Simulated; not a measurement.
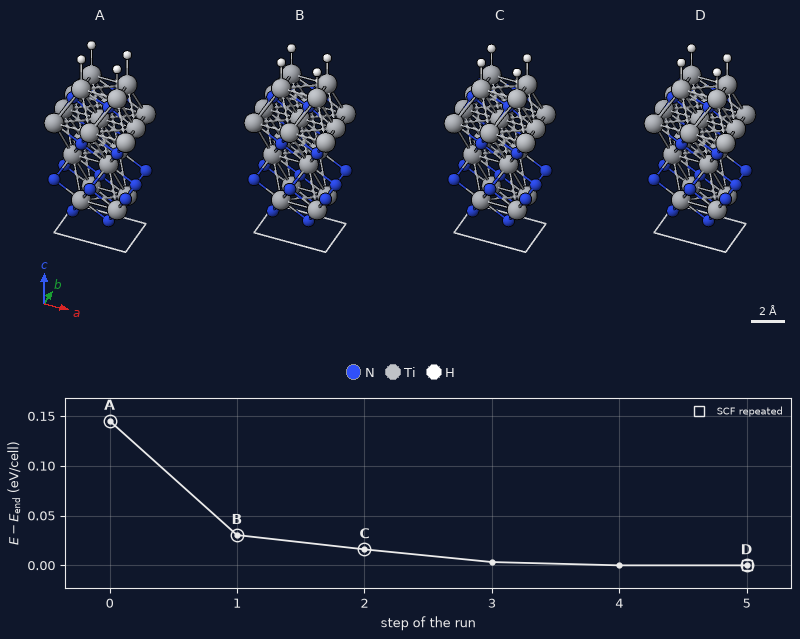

Frames of a constrained relaxation of a slab of composition Ti$_{4}$HN$_{4}$ (cut from the Fm-3m phase), marked on the history of the run. Style: ball-and-stick. Shown: the 2 × 2 repeat of the cell, outlined in the plane, without the vacuum, slightly off an axis.

Case: H put at a top Ti site. The slab is the (1 1 1) face of TiN with H on it. 4 atoms are held fixed.

Theory: DFT PBEsol, scalar-relativistic, plane waves, PAW. Set-up: plane-wave cutoff 420 eV; k-point mesh 12 × 12 × 1; occupations gaussian; smearing width 0.1 eV; no spin polarisation; dipole correction; atoms relaxed in a fixed cell; force threshold 0.03 eV/Å; at most 70 steps.

**Describe the path.**

Over 4 accepted moves (5 points after the start) the energy falls by 0.145 eV per cell of the calculation. The largest force component left free by the constraints goes from 1.3 to 0.019 eV/Å. 1 step only repeated the SCF at the same geometry. The atom that moves furthest is the H atom (0.20 Å along the normal (−c)). By element the largest moves are H 0.20 Å, Ti 0.04 Å, N 0.01 Å. The cell doesn't change. Near-neighbour distances that change, for instance: H–Ti 1.920 → 1.731 Å, Ti–Ti 2.981 → 2.951 Å, N–Ti 2.118 → 2.147 Å, Ti–Ti 2.870 → 2.888 Å. Cost: 47 s on 2 threads of Intel(R) Xeon(R) Platinum 8488C (Sapphire Rapids), on a shared host, peak memory 0.57 GiB. From step 0 to 1: the H atom moves most (0.19 Å), energy −0.115 eV per cell of the calculation. From step 1 to 2: a Ti atom moves most (0.05 Å), energy −14.4 meV per cell of the calculation. From step 2 to 5: an N atom moves most (0.05 Å), energy −16.1 meV per cell of the calculation.

```csv
step,"E − E(0), meV/atom","largest force component, eV/Å",note
0,0.00,1.2829,
1,-12.75,0.9180,
2,-14.34,0.4024,
3,-15.76,0.1963,
4,-16.13,0.0186,
5,-16.13,0.0186,"same geometry, SCF repeated"
```

Limits of the set-up: the cell has an odd number of electrons but was run without spin polarisation; the periodic images lie only 3.0 Å apart, so the values are limited by the cell's size.
